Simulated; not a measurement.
**Ni$_{3}$Ge: 7 runs along one coordinate**

System: Ni$_{3}$Ge (Cmmm, 4 atoms in the cell).
Method: DFT PBEsol, scalar-relativistic, plane waves, PAW, no spin polarisation.

The 7 runs differ only in the geometry, by a strain of the cell at fixed fractional positions. Against run 4, the strain is εxx = −0.01 η, εxy = η and εyy = −0.01 η. The structure derives from a Materials Project entry.

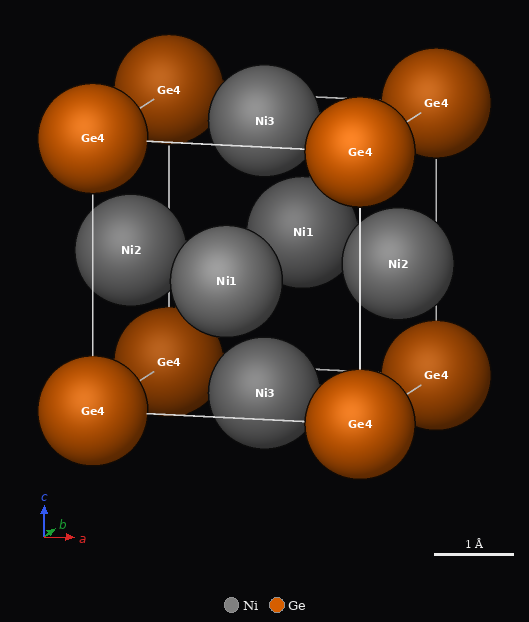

Figure 1. The structure of run 4 (spheres-only view of the cell of the calculation, seen slightly off an axis; atoms are numbered from 1 in the order of the input).

## Input of run 4
```yaml
crystal:
  lattice:
    - [3.5249142772, 0.0176245714, 0.0]
    - [0.0176245714, 3.5249142772, 0.0]
    - [0.0, 0.0, 3.5249142772]
  atoms:
    - { symbol: Ni, position: [0.5, 0.0, 0.5] }
    - { symbol: Ni, position: [0.0, 0.5, 0.5] }
    - { symbol: Ni, position: [0.5, 0.5, 0.0] }
    - { symbol: Ge, position: [0.0, 0.0, 0.0] }
basis:
  ecutwfc: 420
kpoints:
  mp_grid: { grid: [14, 14, 14] }
hamiltonian:
  xc: pbesol
scf:
  occupations: { method: gaussian, width: 0.15 }
output:
  forces: true
  stress: true
  eigenvalues: true
```

Command:
```bash
dft run input.yaml --threads 1 --pin off --max-ram 2560MiB --backend cpu --events-out ev --progress --plain --runs-dir out
```

Lattice vectors (Å) and fractional positions of run 4:
```
   3.524914    0.017625    0.000000
   0.017625    3.524914    0.000000
   0.000000    0.000000    3.524914
Ni  0.500000  0.000000  0.500000
Ni -0.000000  0.500000  0.500000
Ni  0.500000  0.500000  0.000000
Ge  0.000000  0.000000  0.000000
```

Run 3 differs from it as follows:
```diff
-    - [3.5249142772, 0.0176245714, 0.0]
-    - [0.0176245714, 3.5249142772, 0.0]
+    - [3.5249142772, 0.0088122857, 0.0]
+    - [0.0088122857, 3.5249142772, 0.0]
```

## Results, with one run withheld

```tsv
run	strain parameter η (%)	free energy per atom, from the lowest run given (meV)	pressure (GPa)
1	−2.5001	6.27	0.42
2	−1.5000	1.25	0.12
3	−0.2500	?	?
4	0.0000	0.00	0.05
5	0.7500	2.19	0.18
6	1.0000	3.33	0.25
7	1.2500	4.69	0.33
```

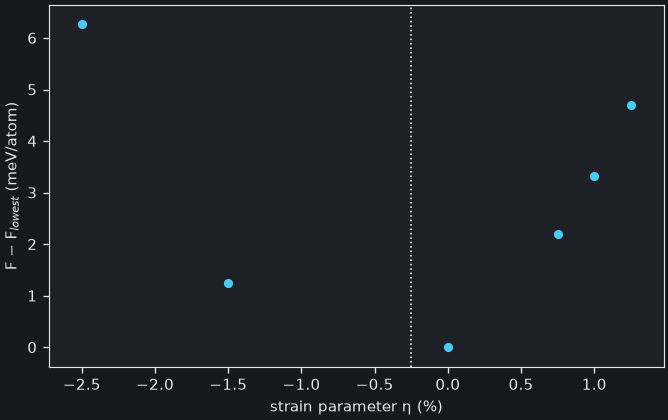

Figure 2. Free energy per atom of the runs given; the dotted line marks run 3.

Estimate the energy of run 3 from the others.

A cubic polynomial in the coordinate, fitted to the 6 runs given, misses them by under 0.01 meV per atom. With x = η + 0.1667, it reads F = −0.2329 + 1.1141 x + 1.6677 x² − 0.001734 x³ (meV per atom). At run 3 it gives −0.31 meV per atom, and the run itself gives −0.31. The fit has its minimum at η = −0.5005 %.

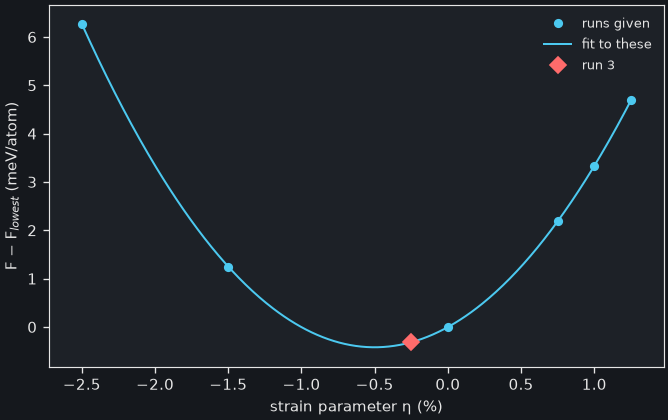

Figure 3. The fit and the withheld run.

## Output, shortened to warnings, some set-up lines, iterations and results (run 3)
```
Basis set: ecut = 420 eV, 847 PW (Γ), exchange–correlation on 48×48×48 points (8 copies of the dense FFT grid, shifted against one another)
Symmetry: 8 space group operations
k-points: 456 of 2744
Initial density: superposition of atomic densities (neutral atoms: chi_scale 0, normalization atom), corrected by the library's trained network
[...]
SCF iter   1: F=—  HF=-21669.817547 eV  |F-HF|=—  |Δ(HF+E_count)|=         —  Δρ=2.03e-2  dr2=9.40e-2  ethr=1.77e-3  ⟨swp⟩=5.4  Hψ=59072  notcnv=0  defer=42
SCF iter   2: F=—  HF=-21669.800408 eV  |F-HF|=—  |Δ(HF+E_count)|=   1.71e-2  Δρ=4.88e-3  dr2=5.87e-3  ethr=1.38e-4  ⟨swp⟩=2.4  Hψ=35221  notcnv=0  defer=384
SCF iter   3: F=—  HF=-21669.799228 eV  |F-HF|=—  |Δ(HF+E_count)|=   1.18e-3  Δρ=1.46e-3  dr2=6.79e-4  ethr=8.64e-6  ⟨swp⟩=1.6  Hψ=19877  notcnv=0  defer=384
SCF iter   4: F=—  HF=-21669.798992 eV  |F-HF|=—  |Δ(HF+E_count)|=   2.36e-4  Δρ=3.34e-4  dr2=6.18e-5  ethr=9.98e-7  ⟨swp⟩=2.0  Hψ=25375  notcnv=0  defer=384
SCF iter   5: F=—  HF=-21669.798988 eV  |F-HF|=—  |Δ(HF+E_count)|=   4.31e-6  Δρ=2.56e-4  dr2=3.83e-5  ethr=9.08e-8  ⟨swp⟩=2.2  Hψ=24926  notcnv=0  defer=385
SCF iter   6: F=—  HF=-21669.798976 eV  |F-HF|=—  |Δ(HF+E_count)|=   1.20e-5  Δρ=5.46e-5  dr2=2.15e-6  ethr=5.63e-8  ⟨swp⟩=2.0  Hψ=23587  notcnv=0  defer=385
SCF iter   7: F=-21669.798976 eV  HF=-21669.798976 eV  |F-HF|=1.10e-7  |Δ(HF+E_count)|=   7.54e-8  Δρ=1.35e-5  dr2=9.65e-8  ethr=1.47e-10  ⟨swp⟩=7.5  Hψ=90779  notcnv=0
SCF 1 converged in 7 iterations: F = -21669.798976 eV  dr2 = 9.65e-8
SCF converged after 7 iterations
Free energy (F): -21669.798976 eV
Harris-Foulkes:  -21669.798976 eV  (|F-HF|=1.10e-7)
Internal energy: -21669.777199 eV  (E = F + TS)
E sigma→0 (E₀):  -21669.788087 eV
Entropy (-TS):   -0.021777 eV (-5.444 meV/atom)
Fermi energy:    18.681859 eV
--- Per-component energies (eV) ---
  E_band       = -832.460390
  E_kinetic    = 969.388053
  E_local      = -12142.628120  (includes V_loc(G=0)·N_el)
  E_nonlocal   = 2336.940253
  E_hartree    = 5148.932345
  E_xc         = -331.733432
  E_vxc        = -397.240032  (∫ρ·V_xc dr)
  E_paw        = -6771.193090  (= ΣΔE_a)
  E_vpaw       = -1896.781859  (= ΣTr[D̂ρ^β])
  E_aug_tail   = 0.001931  (compensation charges beyond the density's cutoff)
  E_ewald      = -10880.994941
  E_core_change = 1.509803  (= ΣΔE_core)
  E_smearing   = -0.021777  (= −TS)
  E_closure    = 0.000000  (closes the sum)
  Σ components = -21669.798976   (vs F -21669.798976, Δ=0.00e0)
--- Forces (eV/Å), atoms counted from 1 ---
  atom   1  Ni     0.00000000    -0.00000000     0.00000000
  atom   2  Ni     0.00000000     0.00000000     0.00000000
  atom   3  Ni     0.00000000     0.00000000     0.00000000
  atom   4  Ge     0.00000000     0.00000000     0.00000000
  max |Σ_I F_I| component: 2.52e-29 eV/Å
--- Stress (GPa, compression-positive) ---
        0.034947      -0.608198       0.000000
       -0.608198       0.034947       0.000000
        0.000000       0.000000       0.024268
  P = ⅓ Tr σ = 0.0314 GPa (0.314 kbar)
```

Notes: The run has no spin polarisation, so a magnetic state may lie lower.

Run times: 7 timed runs behind this (PBEsol single point; inputs of 4 atoms) needed 40 to 50 s of wall time each (median 44 s), on one thread of virtual AMD Turin (Zen 5). The hosts were shared, so the times are rough. The program was a development build.
